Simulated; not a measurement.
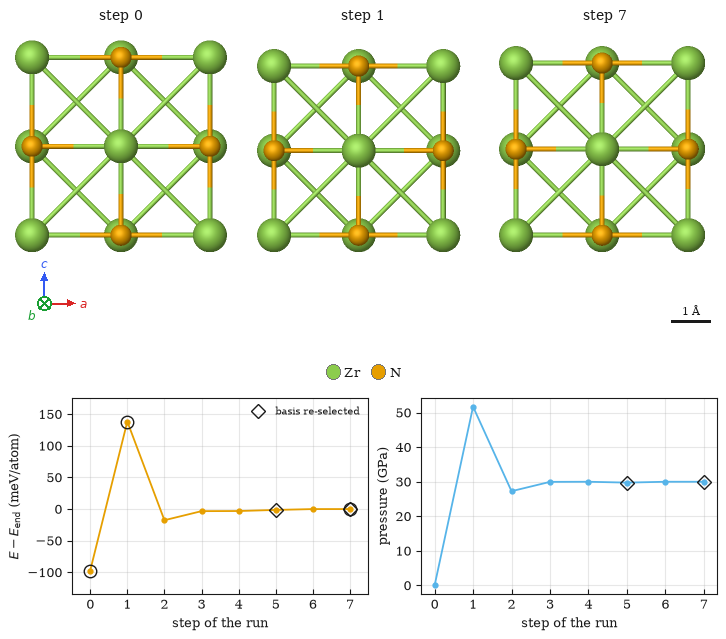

Frames of a relaxation of crystalline ZrN (set up in Fm-3m), marked on the history of the run. The picture is a ball-and-stick view of the conventional cell (4 times the calculation's cell), seen along the b axis. Lengths and directions refer to the drawn axes.

Case: relaxed at 30 GPa.

The calculation used an electronic-structure code, DFT PBE, scalar-relativistic, plane waves, PAW. Settings: plane-wave cutoff 420 eV; k-point mesh 16 × 16 × 16; occupations fermi dirac; smearing width 0.15 eV; target pressure 30 GPa; no spin polarisation; cell and atoms relaxed; force threshold 0.001 eV/Å; at most 60 steps.

What happens along the run?

Answer. Over 5 accepted moves (7 points after the start) the energy rises by 97.1 meV per atom. With the target pressure of 30 GPa, the enthalpy E + pV changes by −115 meV per atom. All forces vanish by symmetry, so only the cell relaxes. The pressure goes from 0.00 to 30.00 GPa. At 2 points the geometry stayed and the basis and grid were re-selected for the new cell (energy shift of 1.7 meV per atom at most each time). The atoms keep their places relative to the cell (all moves are under 0.005 Å). Cell: a = b = c 4.596 → 4.448 Å (−3.2 %). Volume −9.3 %. Among the contacts that change: Zr–Zr 3.250 → 3.145 Å, N–Zr 2.298 → 2.224 Å. The space group stays Fm-3m (No. 225). Energy changes below include the shifts from bases selected anew. From step 0 to 1: volume −13.9 %, energy +235 meV per atom. From step 1 to 7: volume +5.4 %, energy −138 meV per atom.

```json
{"step": "0", "E − E(0), meV/atom": "0.00", "pressure, GPa": "0.00", "volume, Å³/atom": "12.133", "note": ""}
{"step": "1", "E − E(0), meV/atom": "235.38", "pressure, GPa": "51.73", "volume, Å³/atom": "10.444", "note": ""}
{"step": "2", "E − E(0), meV/atom": "79.48", "pressure, GPa": "27.27", "volume, Å³/atom": "11.092", "note": ""}
{"step": "3", "E − E(0), meV/atom": "93.81", "pressure, GPa": "29.97", "volume, Å³/atom": "11.011", "note": ""}
{"step": "4", "E − E(0), meV/atom": "94.00", "pressure, GPa": "30.00", "volume, Å³/atom": "11.010", "note": ""}
{"step": "5", "E − E(0), meV/atom": "95.72", "pressure, GPa": "29.75", "volume, Å³/atom": "11.010", "note": "same geometry, new basis"}
{"step": "6", "E − E(0), meV/atom": "97.08", "pressure, GPa": "30.00", "volume, Å³/atom": "11.003", "note": ""}
{"step": "7", "E − E(0), meV/atom": "97.10", "pressure, GPa": "30.00", "volume, Å³/atom": "11.003", "note": "same geometry, new basis"}
```

Time and hardware: the PBE cell relaxation behind this (2 atoms in its input) took 16 s on one thread of Intel Xeon Platinum 8488C (Sapphire Rapids), with a peak memory of 0.42 GiB. Launch command: `dft run input.yaml --threads 1 --pin off --max-ram 3072MiB --backend cpu --events-out ev --progress --plain --runs-dir out`. The host was shared, so the time is rough. The program was a development build.
